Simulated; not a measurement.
Run report: Rb₂PdC₂, band-structure calculation (part 1 of 2)

System: Rb₂PdC₂ (P-3m1, 5 atoms in the cell).
Method: DFT, PBE, plane waves, PAW, no spin polarisation.

The structure derives from a Materials Project entry. The geometry comes from this level: r2SCAN (a point of a series of strains). Figures and captions count atoms from 1; the log counts them from 0 in places.

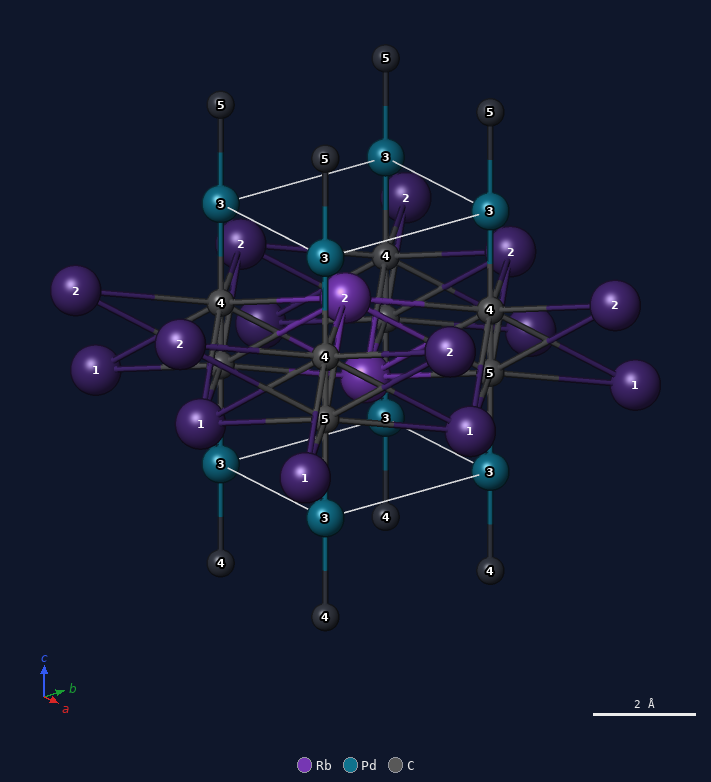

Fig. 1: The input geometry (ball-and-stick view of the cell of the calculation, seen slightly off an axis; neighbours outside the cell are drawn fainter; atoms are numbered from 1 in the order of the input). An atom can appear more than once, as a periodic image.

Summary

- outcome: converged
- space group (tolerance 0.01 Å): P-3m1 (164)
- electrons treated: 44
- free energy: −14009.2907 eV
- Fermi energy: 6.237 eV
- gap on the k-point mesh: 1.58 eV
- pressure: 1.04 GPa
- largest force (length of the vector): 0.571 eV/Å
- hardware: 4 threads of Intel Xeon (Granite Rapids), 32 GiB of memory available, shared host
- wall time: 1.4 s (CPU time 5 s)
- peak memory: 0.52 GiB

The input
```yaml
crystal:
  lattice:
    - [5.381952804, 0.0, 0.0]
    - [-2.690976402, 4.6609078503, 0.0]
    - [0.0, 0.0, 5.2739795888]
  atoms:
    - { symbol: Rb, position: [0.3333333333, 0.6666666667, 0.2830581394] }
    - { symbol: Rb, position: [0.6666666667, 0.3333333333, 0.7169418606] }
    - { symbol: Pd, position: [0.0, 0.0, 0.0] }
    - { symbol: C, position: [0.0, 0.0, 0.6196111277] }
    - { symbol: C, position: [0.0, 0.0, 0.3803888723] }
kpoints:
  mp_grid: { grid: [6, 6, 6] }
  band_path:
    path:
      - [0.0, 0.0, 0.0]
      - [0.5, 0.0, 0.0]
      - [0.3333333333, 0.3333333333, 0.0]
      - [0.0, 0.0, 0.5]
      - [0.5, 0.0, 0.5]
      - [0.3333333333, 0.3333333333, 0.5]
      - [0.0, 0.5, 0.5]
    npoints: 1
hamiltonian:
  xc: pbe
scf:
  occupations: { method: fermi_dirac, width: 0.02 }
  n_extra_bands: 5
output:
  forces: true
  stress: true
  eigenvalues: true
  write_density: true
  write_potential: true
  elf: true
  volumetric_format: npy
```

Run as:
```bash
dft run input.yaml --threads 4 --pin off --max-ram 4608MiB --backend cpu --events-out ev --progress --plain --runs-dir out
```

Output
```
scf.n_extra_bands = 5 over 22 filled bands (N_el = 44.0): the run solves 27 bands
Engine: dft, x86_64-unknown-linux-gnu
Pseudopotentials: kind: paw
Pseudopotential: Rb, paw, valence charge 9, recommended cutoff 420 eV (normal), Rb.paw
Pseudopotential: Pd, paw, valence charge 18, recommended cutoff 420 eV (normal), Pd.paw
Pseudopotential: C, paw, valence charge 4, recommended cutoff 420 eV (normal), C.paw
Functional definition: PBE
  parameter kappa = 0.804
  parameter beta = 0.06672455060314922
  exchange = pbe_x(kappa = kappa, mu = beta*pi^2/3)
  correlation = pbe_c(beta = beta)
Crystal: 5 atoms, lattice volume = 132.297 Å³
Basis set: ecut = 420 eV, 2579 PW (Γ), exchange–correlation on 72×72×72 points (8 copies of the dense FFT grid, shifted against one another)
Bands: 27, of which v1, the nominal top of the filled ones, is band 22 counted from 1 (21 counted from 0)
Symmetry: 12 space group operations
Space group: P-3m1 (ITA 164), of the structure as read, at distance tolerance 5.1e-5 Å
k-points: 34 of 216
Non-local potential: Rb, projectors of the file, l = 0: 3, l = 1: 2, l = 2: 2
Non-local potential: Pd, projectors of the file, l = 0: 2, l = 1: 2, l = 2: 2, l = 3: 1
Non-local potential: C, projectors of the file, l = 0: 2, l = 1: 2, l = 2: 1
PAW form: soft (Blöchl's): semilocal exchange-correlation on the pseudo side does not see the compensation charge
PAW one-centre angular grid: Rb, 110 points (default); XC on 64 Gauss nodes
PAW one-centre angular grid: Pd, 590 points (default); XC on 64 Gauss nodes
PAW one-centre angular grid: C, 110 points (default); XC on 64 Gauss nodes
Initial density: superposition of atomic densities (neutral atoms: chi_scale 0, normalization atom), corrected by the library's trained network
Initial wavefunctions: pseudopotential atomic-orbital guess
Functional: x = pbe(κ = 0.804, μ = 0.2195149727645171), c = pbe(β = 0.06672455060314922)
SCF iter   1: F=—  HF=-14009.287524 eV  |F-HF|=—  |Δ(HF+E_count)|=         —  Δρ=1.63e-3  dr2=2.43e-3  ethr=1.77e-3  ⟨swp⟩=6.8  Hψ=4459  notcnv=0
preconditioner: auto → Resta (q_TF=auto, 2.271 Å⁻¹)  ε∞=4.2  [insulator: Δε(μ)=1.553 eV  Ē_g=10.132 eV  σ=0.020 eV  W_gap=1.00  n_scr=20 (ndim 8)  ℏωp=18.3 eV  f_vac=0.124  D(μ)=0.00/eV (n_scr^D=0)  ε∞_Penn≈4.2]
SCF iter   2: F=—  HF=-14009.290051 eV  |F-HF|=—  |Δ(HF+E_count)|=   2.53e-3  Δρ=7.67e-4  dr2=4.84e-4  ethr=5.53e-6  ⟨swp⟩=2.2  Hψ=2065  notcnv=0  defer=34
SCF iter   3: F=—  HF=-14009.290538 eV  |F-HF|=—  |Δ(HF+E_count)|=   4.87e-4  Δρ=3.89e-4  dr2=1.83e-4  ethr=1.10e-6  ⟨swp⟩=2.0  Hψ=1564  notcnv=0  defer=34
SCF iter   4: F=—  HF=-14009.290773 eV  |F-HF|=—  |Δ(HF+E_count)|=   2.35e-4  Δρ=1.21e-4  dr2=1.82e-5  ethr=4.15e-7  ⟨swp⟩=2.0  Hψ=1358  notcnv=0  defer=34
SCF iter   5: F=—  HF=-14009.290673 eV  |F-HF|=—  |Δ(HF+E_count)|=   9.96e-5  Δρ=3.44e-5  dr2=4.18e-6  ethr=4.14e-8  ⟨swp⟩=2.0  Hψ=1190  notcnv=0  defer=34
SCF iter   6: F=—  HF=-14009.290674 eV  |F-HF|=—  |Δ(HF+E_count)|=   1.29e-6  Δρ=1.63e-5  dr2=6.50e-7  ethr=9.49e-9  ⟨swp⟩=2.0  Hψ=1139  notcnv=0  defer=34
SCF iter   7: F=-14009.290675 eV  HF=-14009.290675 eV  |F-HF|=3.94e-8  |Δ(HF+E_count)|=   5.16e-7  Δρ=6.53e-6  dr2=8.74e-8  ethr=2.27e-10  ⟨swp⟩=12.4  Hψ=7520  notcnv=0
SCF 1 converged in 7 iterations: F = -14009.290675 eV  dr2 = 8.74e-8
  greatest PAW one-centre occupation: 0.999 electrons in one spin orbital (limit 2), on the Pd atom at site 2 (counted from 0), in its partial waves of l = 0
```

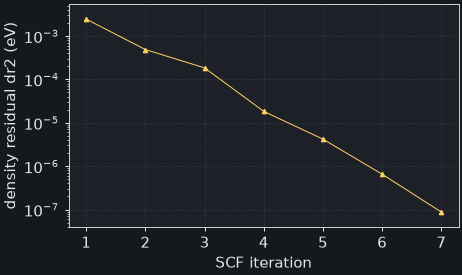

Fig. 2: Convergence of the self-consistent field: density residual dr2 against the SCF iteration. The residual falls at every step.

```
NSCF: frozen V_eff on 7 k-points
SCF converged after 7 iterations
Free energy (F): -14009.290675 eV
Harris-Foulkes:  -14009.290675 eV  (|F-HF|=3.94e-8)
Internal energy: -14009.290675 eV  (E = F + TS)
E sigma→0 (E₀):  -14009.290675 eV
Fermi energy:    6.236663 eV
--- Per-component energies (eV) ---
  E_band       = -525.663613
  E_kinetic    = 1075.811377
  E_local      = -4974.251324  (includes V_loc(G=0)·N_el)
  E_nonlocal   = 618.183459
  E_hartree    = 1887.598773
  E_xc         = -525.754871
  E_vxc        = -603.917627  (∫ρ·V_xc dr)
  E_paw        = -9184.272333  (= ΣΔE_a)
  E_vpaw       = -416.707817  (= ΣTr[D̂ρ^β])
  E_aug_tail   = 0.000220  (compensation charges beyond the density's cutoff)
  E_ewald      = -2906.605976
  E_smearing   = -0.000000  (= −TS)
  E_closure    = -0.000000  (closes the sum)
  Σ components = -14009.290675   (vs F -14009.290675, Δ=0.00e0)
--- Forces (eV/Å), atoms counted from 1 ---
  atom   1  Rb    -0.00000000    -0.00000000    -0.02247578
  atom   2  Rb     0.00000000     0.00000000     0.02247578
  atom   3  Pd     0.00000000     0.00000000     0.00000000
  atom   4  C      0.00000000     0.00000000     0.57053708
  atom   5  C      0.00000000    -0.00000000    -0.57053708
  max |Σ_I F_I| component: 1.85e-17 eV/Å
--- Stress (GPa, compression-positive) ---
        0.769082      -0.000000       0.000000
       -0.000000       0.769082      -0.000000
        0.000000      -0.000000       1.587062
  P = ⅓ Tr σ = 1.0417 GPa (10.417 kbar)
--- Band table (eV; the first three rows and the last of 34) ---
  k-point 0: bands = ["-77.6495", "-43.6875", "-43.2478", "-43.2478", "-21.4872", "-21.4087", "-7.6656", "-5.7991", "-5.6785", "-5.6785", "-5.4692", "-5.4337", "-5.4337", "0.4367", "0.7872", "3.0477", "3.0477", "3.5723", "3.5723", "4.0520", "4.3192", "4.3192", "9.1707", "9.1985", "10.4441", "10.4441", "10.6221"]
  k-point 1: bands = ["-77.6495", "-43.6875", "-43.2478", "-43.2478", "-21.4836", "-21.4120", "-7.6387", "-5.7849", "-5.6652", "-5.6652", "-5.5001", "-5.4462", "-5.4462", "-0.4530", "1.8301", "2.6535", "2.6535", "4.1186", "4.1368", "4.1368", "4.3212", "4.3212", "9.0690", "9.3533", "9.3533", "9.5468", "11.2629"]
  k-point 2: bands = ["-77.6495", "-43.6875", "-43.2478", "-43.2478", "-21.4750", "-21.4201", "-7.5830", "-5.7407", "-5.6321", "-5.6321", "-5.5772", "-5.4776", "-5.4776", "-1.1677", "2.2928", "2.2928", "2.9116", "4.2348", "4.3102", "4.3102", "4.9544", "4.9544", "8.3132", "8.3132", "9.1009", "9.9824", "11.1773"]
  k-point 33: bands = ["-77.6495", "-43.6875", "-43.2478", "-43.2478", "-21.4455", "-21.4455", "-7.6526", "-5.8689", "-5.8689", "-5.5246", "-5.4783", "-5.4019", "-5.4019", "-1.3062", "2.1928", "2.1928", "3.5978", "4.3209", "4.3209", "4.7017", "5.3817", "5.3817", "7.4862", "7.4862", "10.1061", "10.1061", "10.7188"]
```

File bands.tsv
```
# k_distance	band_0	band_1	band_2	band_3	band_4	band_5	band_6	band_7	band_8	band_9	band_10	band_11	band_12	band_13	band_14	band_15	band_16	band_17	band_18	band_19	band_20	band_21	band_22	band_23	band_24	band_25	band_26
# fermi_ev = 6.236663
# lock_threshold_ev = 1e-6
# [0, 0, 0] at k_distance = 0.000000
# [0.5, 0, 0] at k_distance = 0.674030
# [0.3333333333, 0.3333333333, 0] at k_distance = 1.063182
# [0, 0, 0.5] at k_distance = 2.043277
# [0.5, 0, 0.5] at k_distance = 2.717308
# [0.3333333333, 0.3333333333, 0.5] at k_distance = 3.106459
# [0, 0.5, 0.5] at k_distance = 3.495611
# levels_relative_to = fermi_ev
# free_energy_ev = -14009.290675
# largest_residual_norms_ev = 1.258e-3 4.085e-4 3.896e-4 1.275e-3 1.276e-3 4.166e-4 1.051e-3 1.243e-3 1.175e-3 1.135e-3 1.284e-3 1.080e-3 1.295e-3 1.777e-3 1.298e-3 2.037e-3 1.340e-3 8.395e-4 1.492e-3 1.700e-3 1.331e-3 1.798e-3 1.358e-3 1.082e-3 2.048e-3 2.529e-3 1.266e-3
0.000000	-83.886188	-49.924144	-49.484474	-49.484474	-27.723909	-27.645347	-13.902286	-12.035720	-11.915195	-11.915195	-11.705837	-11.670325	-11.670325	-5.799951	-5.449499	-3.189002	-3.189002	-2.664359	-2.664359	-2.184680	-1.917494	-1.917494	2.934027	2.961826	4.207471	4.207471	4.385390
0.674030	-83.886188	-49.924132	-49.484490	-49.484475	-27.695927	-27.670342	-14.004195	-11.992180	-11.982422	-11.849582	-11.722240	-11.720057	-11.622355	-5.751222	-5.319486	-3.382123	-3.028365	-2.699069	-2.609032	-1.997963	-1.879616	-1.318554	1.518245	2.439928	3.443197	4.366259	4.793829
1.063182	-83.886188	-49.924149	-49.484489	-49.484489	-27.682947	-27.682947	-14.019691	-11.960256	-11.960256	-11.812885	-11.763003	-11.763003	-11.626681	-5.747845	-5.293206	-3.210668	-3.210668	-2.638381	-2.638381	-1.939791	-1.939791	-1.270430	1.824536	1.824536	4.194478	4.194478	4.260824
2.043277	-83.886188	-49.924213	-49.484468	-49.484468	-27.706175	-27.661877	-13.790942	-11.904183	-11.902947	-11.845453	-11.845453	-11.736811	-11.736811	-7.661763	-4.069572	-4.069572	-2.826446	-1.973242	-1.927843	-1.927843	-0.827339	-0.827339	1.553277	1.553277	2.926645	3.682758	4.952819
2.717308	-83.886188	-49.924192	-49.484493	-49.484472	-27.689892	-27.674883	-13.880580	-12.105726	-11.998021	-11.912625	-11.703707	-11.652505	-11.588239	-7.561076	-4.153573	-3.936067	-2.657686	-1.956581	-1.890981	-1.605246	-0.830871	-0.816598	0.767485	1.976177	3.849851	3.885739	4.213895
3.106459	-83.886188	-49.924189	-49.484487	-49.484487	-27.682184	-27.682184	-13.889238	-12.105532	-12.105532	-11.761287	-11.715010	-11.638578	-11.638578	-7.542839	-4.043853	-4.043853	-2.638846	-1.915756	-1.915756	-1.534923	-0.854927	-0.854927	1.249573	1.249573	3.869400	3.869400	4.482185
3.495611	-83.886188	-49.924192	-49.484493	-49.484472	-27.689892	-27.674883	-13.880580	-12.105726	-11.998021	-11.912625	-11.703707	-11.652505	-11.588239	-7.561076	-4.153573	-3.936067	-2.657686	-1.956581	-1.890981	-1.605246	-0.830871	-0.816598	0.767485	1.976177	3.849851	3.885738	4.213895
```
